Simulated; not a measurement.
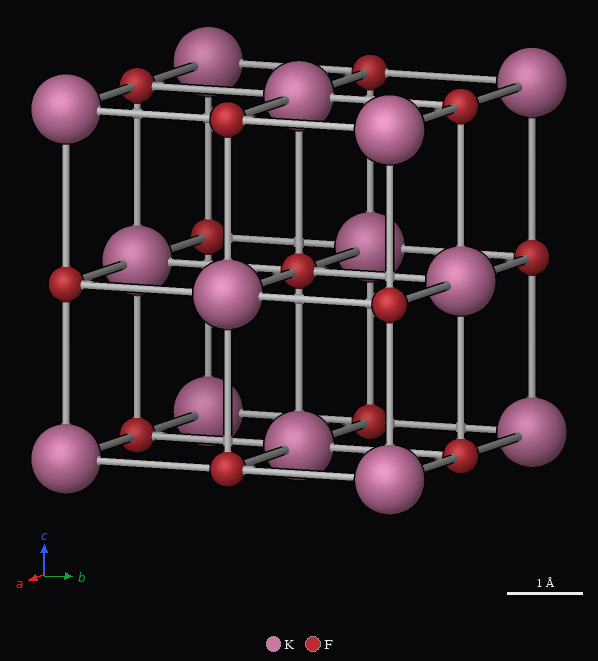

Phonons of a crystal of KF relaxed at 25 GPa, space group Fm-3m (No. 225), at the zone centre. Style: ball-and-stick. Shown: the conventional cell (4 times the calculation's cell), slightly off an axis. Lengths and directions refer to the drawn axes.

All numbers below come from DFT PBEsol, scalar-relativistic, plane waves, PAW.

Input
```yaml
crystal:
  lattice:
    - [0.0, 2.3768103814, 2.3768103814]
    - [2.3768103814, 0.0, 2.3768103814]
    - [2.3768103814, 2.3768103814, 0.0]
  atoms:
    - { symbol: K, position: [0.0, 0.0, 0.0] }
    - { symbol: F, position: [0.5, 0.5, 0.5] }
basis:
  ecutwfc: 420
kpoints:
  mp_grid: { grid: [8, 8, 8] }
hamiltonian:
  xc: pbesol
scf:
  occupations: { method: fixed }
output:
  eigenvalues: true
phonons:
  method: dfpt
  dielectric: true
  rigid_motions: translations
  eigenvectors: true
```

Command:
```bash
dft run input.yaml --threads 1 --pin off --max-ram 1228MiB --backend cpu --events-out ev --progress --plain --runs-dir out
```

Frequencies are those without the non-analytic (LO–TO) term.

### Give the spectrum at this point.

The calculation's cell holds 2 atoms, so there are 3 optical modes, in 1 level. The optical modes span T₁u. No level is unstable.

| level | symmetry | frequency (cm⁻¹) | activity |
| --- | --- | --- | --- |
| 1 | T₁u | 355 | infrared-active |

The displacement patterns (one member of each degenerate set):

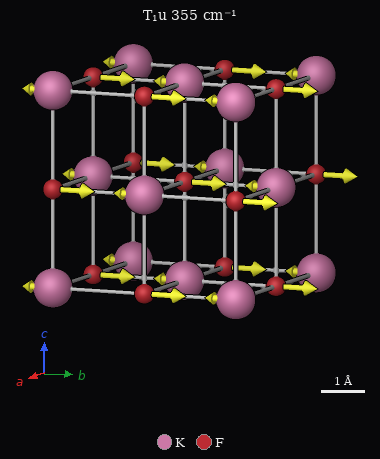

Timing: the PBEsol phonon run behind this took 13 s of wall time on one thread of AMD EPYC 7R43 (Zen 3), with a peak memory of 0.41 GiB. The host was shared, so the time is rough. The program was a development build.
